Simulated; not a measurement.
**Energy of ScCu along a shift of atoms along one path**

System: ScCu (P4mm, 2 atoms in the cell).
Method: DFT PBEsol, scalar-relativistic, plane waves, PAW, no spin polarisation.

The 8 runs differ only in the geometry, by a shift of atoms along one path in a fixed cell. The shift s is measured from run 5: Sc1 moves along the Cartesian direction (0.00, 0.00, 1.00). The structure derives from an entry of the Crystallography Open Database.

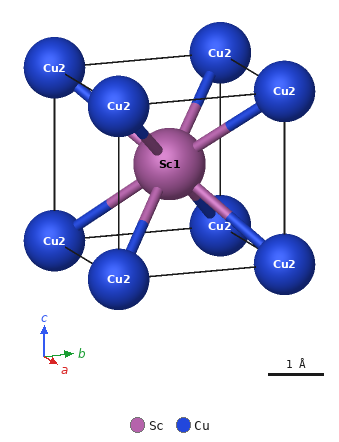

Figure 1. The structure of run 5 (ball-and-stick view of the cell of the calculation, seen slightly off an axis; atoms are numbered from 1 in the order of the input). An atom can appear more than once, as a periodic image.

**Input of run 5**
```yaml
crystal:
  lattice:
    - [3.256, 0.0, 0.0]
    - [0.0, 3.256, 0.0]
    - [0.0, 0.0, 3.256]
  atoms:
    - { symbol: Sc, position: [0.5, 0.5, 0.511517199] }
    - { symbol: Cu, position: [0.0, 0.0, 0.0] }
basis:
  ecutwfc: 420
kpoints:
  mp_grid: { grid: [14, 14, 14] }
hamiltonian:
  xc: pbesol
scf:
  occupations: { method: gaussian, width: 0.15 }
output:
  forces: true
  stress: true
  eigenvalues: true
```

Command:
```bash
dft run input.yaml --threads 1 --pin off --max-ram 2560MiB --backend cpu --events-out ev --progress --plain --runs-dir out
```

Run 3 differs from it as follows:
```diff
-    - { symbol: Sc, position: [0.5, 0.5, 0.511517199] }
+    - { symbol: Sc, position: [0.5, 0.5, 0.5038390663] }
```

**Results, with one run withheld**

```csv
run,shift s of Sc1 (Å),"free energy per atom, from the lowest run given (meV)",pressure (GPa),force along the path (eV/Å)
1,−0.1375,7.16,−3.64,0.306
2,−0.0875,1.43,−3.82,0.153
3,−0.0250,?,?,?
4,−0.0125,0.00,−3.87,−0.076
5,0.0000,0.60,−3.85,−0.114
6,0.0250,2.50,−3.79,−0.191
7,0.0375,3.81,−3.75,−0.229
8,0.0500,5.37,−3.70,−0.268
```

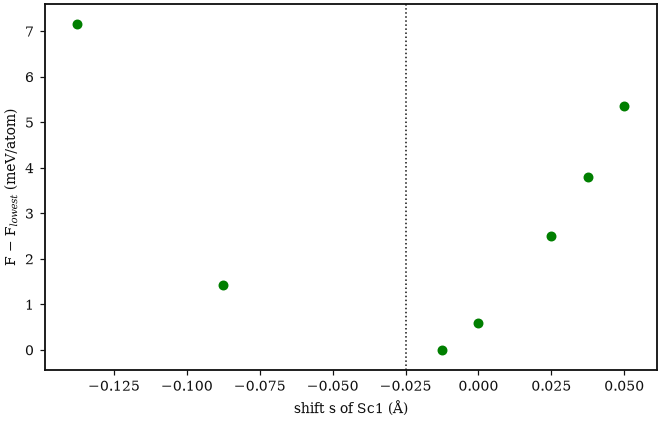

Figure 2. Free energy per atom of the runs given; the dotted line marks run 3.

Estimate the energy of run 3 from the others.

A cubic polynomial in the coordinate, fitted to the 7 runs given, misses them by at most 0.01 meV per atom. With x = s + 0.0179, it reads F = −0.18453 + 29.919 x + 763.29 x² − 2.3937 x³ (meV per atom). At run 3 it gives −0.36 meV per atom, and the run itself gives −0.36. The slope of the fit gives a force −dF/ds of −0.038 eV/Å along the path (summed over the atoms that move), and the printed forces give −0.038 eV/Å. The fit has its minimum at s = −0.0375 Å.

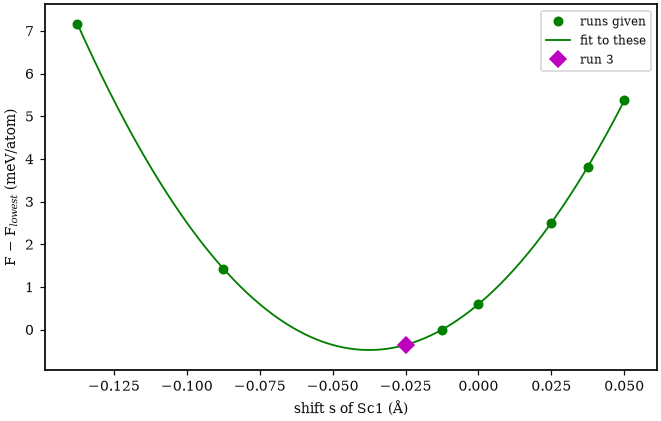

Figure 3. The fit and the withheld run.

**Output, shortened to warnings, some set-up lines, iterations and results (run 3)**
```
Basis set: ecut = 420 eV, 691 PW (Γ), exchange–correlation on 48×48×48 points (8 copies of the dense FFT grid, shifted against one another)
Symmetry: 8 space group operations
k-points: 288 of 2744 (time reversal used)
Initial density: superposition of atomic densities (neutral atoms: chi_scale 0, normalization atom), corrected by the library's trained network
[...]
SCF iter   1: F=—  HF=-8700.682713 eV  |F-HF|=—  |Δ(HF+E_count)|=         —  Δρ=1.46e-2  dr2=4.45e-2  ethr=1.77e-3  ⟨swp⟩=3.2  Hψ=20787  notcnv=0
SCF iter   2: F=—  HF=-8700.674124 eV  |F-HF|=—  |Δ(HF+E_count)|=   8.59e-3  Δρ=2.53e-3  dr2=2.83e-3  ethr=1.48e-4  ⟨swp⟩=2.0  Hψ=10190  notcnv=0
SCF iter   3: F=—  HF=-8700.672926 eV  |F-HF|=—  |Δ(HF+E_count)|=   1.20e-3  Δρ=6.67e-4  dr2=1.47e-4  ethr=9.44e-6  ⟨swp⟩=2.1  Hψ=8427  notcnv=0
SCF iter   4: F=—  HF=-8700.672844 eV  |F-HF|=—  |Δ(HF+E_count)|=   8.26e-5  Δρ=1.69e-4  dr2=4.91e-6  ethr=4.90e-7  ⟨swp⟩=2.0  Hψ=7832  notcnv=0
SCF iter   5: F=—  HF=-8700.672845 eV  |F-HF|=—  |Δ(HF+E_count)|=   8.99e-7  Δρ=4.38e-5  dr2=3.44e-7  ethr=1.64e-8  ⟨swp⟩=2.0  Hψ=7546  notcnv=0
SCF iter   6: F=-8700.672845 eV  HF=-8700.672845 eV  |F-HF|=2.78e-9  |Δ(HF+E_count)|=   1.05e-7  Δρ=3.38e-6  dr2=4.18e-9  ethr=3.33e-10  ⟨swp⟩=5.0  Hψ=23019  notcnv=0
SCF 1 converged in 6 iterations: F = -8700.672845 eV  dr2 = 4.18e-9
SCF converged after 6 iterations
Free energy (F): -8700.672845 eV
Harris-Foulkes:  -8700.672845 eV  (|F-HF|=2.78e-9)
Internal energy: -8700.657878 eV  (E = F + TS)
E sigma→0 (E₀):  -8700.665361 eV
Entropy (-TS):   -0.014967 eV (-7.484 meV/atom)
Fermi energy:    12.477773 eV
--- Per-component energies (eV) ---
  E_band       = -581.231501
  E_kinetic    = 560.419306
  E_local      = -5629.305444  (includes V_loc(G=0)·N_el)
  E_nonlocal   = 470.172444
  E_hartree    = 2410.256925
  E_xc         = -192.640445
  E_vxc        = -244.287966  (∫ρ·V_xc dr)
  E_paw        = -2554.641526  (= ΣΔE_a)
  E_vpaw       = -558.743324  (= ΣTr[D̂ρ^β])
  E_aug_tail   = 0.000222  (compensation charges beyond the density's cutoff)
  E_ewald      = -3765.254587
  E_core_change = 0.335227  (= ΣΔE_core)
  E_smearing   = -0.014967  (= −TS)
  E_closure    = 0.000000  (closes the sum)
  Σ components = -8700.672845   (vs F -8700.672845, Δ=0.00e0)
--- Forces (eV/Å), atoms counted from 1 ---
  atom   1  Sc     0.00000000     0.00000000    -0.03810862
  atom   2  Cu     0.00000000     0.00000000     0.03802965
  max |Σ_I F_I| component: 7.90e-5 eV/Å
--- Stress (GPa, compression-positive) ---
       -3.879646       0.000000      -0.000000
        0.000000      -3.879646       0.000000
       -0.000000       0.000000      -3.881246
  P = ⅓ Tr σ = -3.8802 GPa (-38.802 kbar)
```

Time and hardware: 8 timed runs behind this (PBEsol single point; inputs of 2 atoms) took 15 to 17 s of wall time each (median 15 s), on one thread of Arm Neoverse V1. The hosts were shared with other jobs. The program was a development build.
